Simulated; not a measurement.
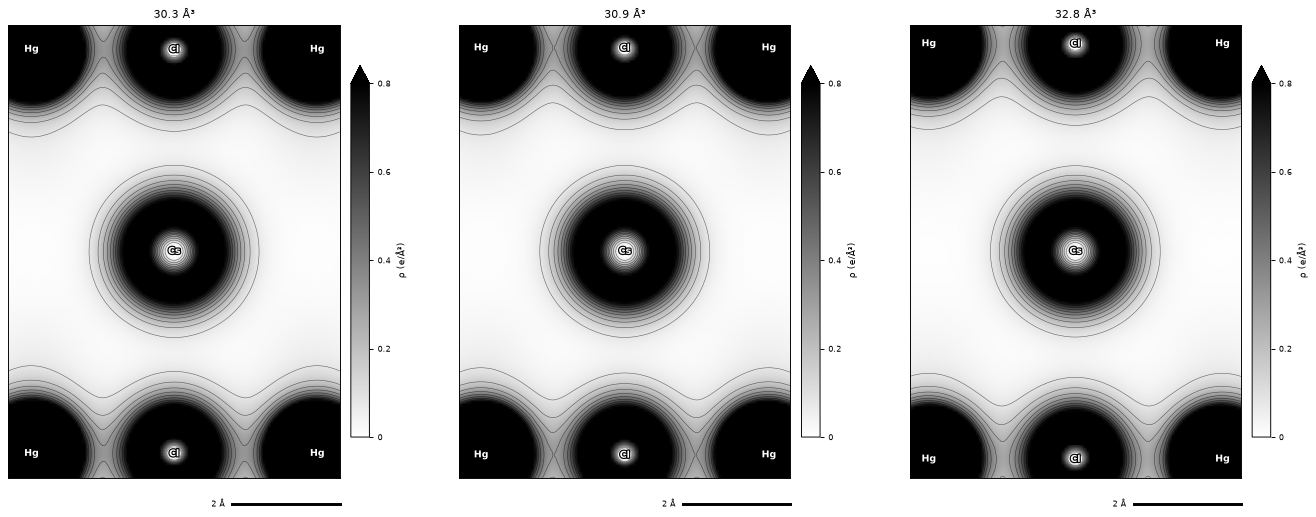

CsHgCl₃. The valence charge density (pseudo) of cells scaled evenly to different volumes (given per atom above each panel), on the (011) plane of each (indices in the axes of the cell below), at one length scale and on one colour scale.

All numbers below come from Kohn-Sham DFT of a periodic cell, PBE, built-in PAW.

In a PAW calculation such maps are meaningful between the atoms, not at the nuclei.

The largest cell:

```
Hg Cs Cl
1.0
     5.47603    0.00000    0.00000
     0.00000    5.47603    0.00000
     0.00000    0.00000    5.47603
Hg Cs Cl
1 1 3
Direct
  0.50000 0.50000 0.50000
  0.00000 0.00000 0.00000
  0.50000 0.50000 0.00000
  0.50000 0.00000 0.50000
  0.00000 0.50000 0.50000
```

| volume (Å³/atom) | Hg–Cl contact in the plane (Å) | ρ at its midpoint (e/Å³) | pressure (GPa) | 
| --- | --- | --- | --- |
| 30.27 | 2.664 | 0.333 | 1.2 | 
| 30.91 | 2.683 | 0.320 | 0.5 | 
| 32.20 | 2.720 | ? | ? | 
| 32.84 | 2.738 | 0.280 | −1.1 | 

### Estimate the missing row, and compare with the calculation.

Over the known rows ln ρ falls by 2.36 per Å of Hg–Cl distance (a least-squares line), which gives 0.292 e/Å³ at 2.720 Å; the calculation gives 0.291 e/Å³. For the pressure, a straight line in volume between the neighbouring rows gives −0.6 GPa; the calculation gives −0.6.

Timing: 4 timed runs behind this (PBE single point; inputs of 5 atoms) took 2.4 to 2.5 s of wall time each, on 2 threads of Intel Xeon at 2.7 GHz. Launch command: `dft run input.yaml --threads 2 --pin off --max-ram 5120MiB --backend cpu --events-out ev --progress --plain --runs-dir out`. The hosts were shared, and the program was a development build.
